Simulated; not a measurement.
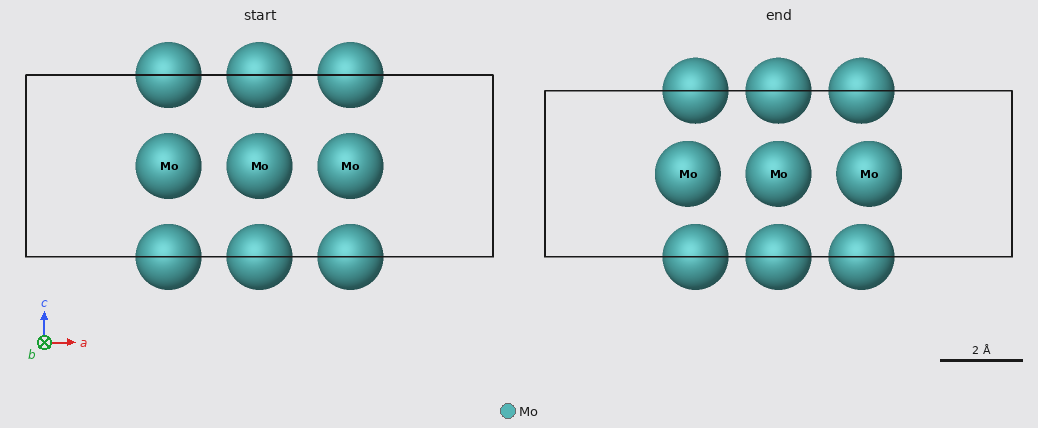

The structure of a wire of composition Mo before (left) and after (right) a relaxation, at one scale.

Style: spheres-only. Shown: the cell of the calculation, with the vacuum cut short, along the b axis.

Case: wire along [1 1 0], 9 atoms a period.

These are results of DFT PBE, scalar-relativistic, plane waves, PAW, not measurements.

Input
```yaml
crystal:
  lattice:
    - [13.5, 0.0, 0.0]
    - [0.0, 12.5, 0.0]
    - [0.0, 0.0, 4.4695390374]
  atoms:
    - { symbol: Mo, position: [0.5, 0.5, 0.0] }
    - { symbol: Mo, position: [0.3344615171, 0.5, 0.5] }
    - { symbol: Mo, position: [0.6655384829, 0.5, 0.5] }
    - { symbol: Mo, position: [0.3344615171, 0.6264176545, 0.0] }
    - { symbol: Mo, position: [0.3344615171, 0.3735823455, 0.0] }
    - { symbol: Mo, position: [0.6655384829, 0.6264176545, 0.0] }
    - { symbol: Mo, position: [0.6655384829, 0.3735823455, 0.0] }
    - { symbol: Mo, position: [0.5, 0.6264176545, 0.5] }
    - { symbol: Mo, position: [0.5, 0.3735823455, 0.5] }
basis:
  ecutwfc: 420
kpoints:
  mp_grid: { grid: [1, 1, 8] }
hamiltonian:
  xc: pbe
scf:
  occupations: { method: gaussian, width: 0.05 }
output:
  forces: true
  stress: true
  eigenvalues: true
  populations: true
  write_density: true
  write_potential: true
  elf: true
  volumetric_format: npy
relax:
  adjacent_minimum: "off"
  f_tol: 0.02
  max_steps: 45
  cell: { fix: [a, b, alpha, beta, gamma], stress_tol: 0.03 }
```

Run as
```bash
dft run input.yaml --threads 4 --pin off --max-ram 9216MiB --backend cpu --events-out ev --progress --plain --runs-dir out
```

**Describe what moved and what it gained.**

The largest moves relative to the structure's centre, 0.22 Å, are those of Mo4, Mo5, Mo6 and Mo7. Along the periodic axis the drawn cell goes c 4.470 → 4.085 Å (−8.6 %). Some distances before and after: Mo4–Mo8 3.160 → 2.887 Å, Mo1–Mo4 2.737 → 2.516 Å, Mo4–Mo5 3.160 → 2.947 Å, Mo2–Mo4 2.737 → 2.525 Å. Bond angles that change, for instance: Mo4–Mo2–Mo5 180.0° → 171.4°, Mo4–Mo2–Mo9 109.5° → 105.7°, Mo4–Mo2–Mo8 70.5° → 66.8°. The energy falls by 3.290 eV per cell of the calculation in 7 accepted moves (8 points after the start). The largest force component goes from 2.5 to 0.0048 eV/Å. The SCF was repeated once at an unchanged geometry on a basis and grid sized afresh for the cell, which shifted the energy by 3.3 meV per cell of the calculation at most.

Limits of the set-up: the k-point mesh may be coarse for a cell with partly filled bands.

The PBE cell relaxation behind this (9 atoms in its input) took 54 s of wall time on 4 threads of Arm Neoverse V2, with a peak memory of 1.5 GiB. The host was shared, and the program was a development build.
